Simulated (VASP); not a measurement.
Input file:

```
ALGO = Fast ; DIPOL = 0.5 0.5 0.500
EDIFF = 1E-6 ; ENCUT = 520
GGA = PS ; IDIPOL = 3
ISIF = 2 ; ISMEAR = 1
KPAR = 8 ; LASPH = T
LCHARG = T ; LDIPOL = T
LREAL = F ; LVACPOTAV = T
LVHAR = T ; LWAVE = F
NELM = 80 ; PREC = Accurate
SIGMA = 0.1
```

Launched as:

```sh
cat potpaw_PBE.64/In_d/POTCAR potpaw_PBE.64/As/POTCAR > POTCAR
mpirun -np 8 vasp_std > vasp.out
```

These are results of Kohn-Sham DFT of a periodic cell, PBEsol, VASP PAW PBE potentials, recommended (VASP), not measurements.

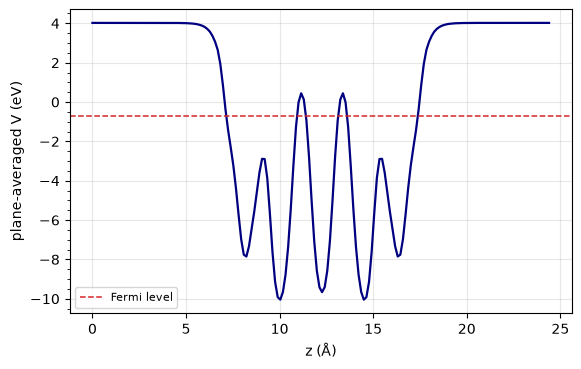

InAs (slab). Plane average of the electrostatic potential (local pseudopotential plus Hartree) felt by an electron across the slab.

> How far above the Fermi level of the calculation is the vacuum level?

4.7 eV. The slab has a gap, so where the Fermi level lies in it, or at its edge, is a convention, and this isn't a work function in the metallic sense.

> What are the slab's thickness and the vacuum gap?

The outermost nuclei are 9.2 Å apart, in 7 atomic planes; the rest of the cell's height, 15.3 Å, is vacuum.

Run time: the VASP run behind this took 3.8 min of wall time on 8 MPI ranks of Intel Xeon 6975P-C (Granite Rapids). The host was shared with other jobs, which can slow a run.
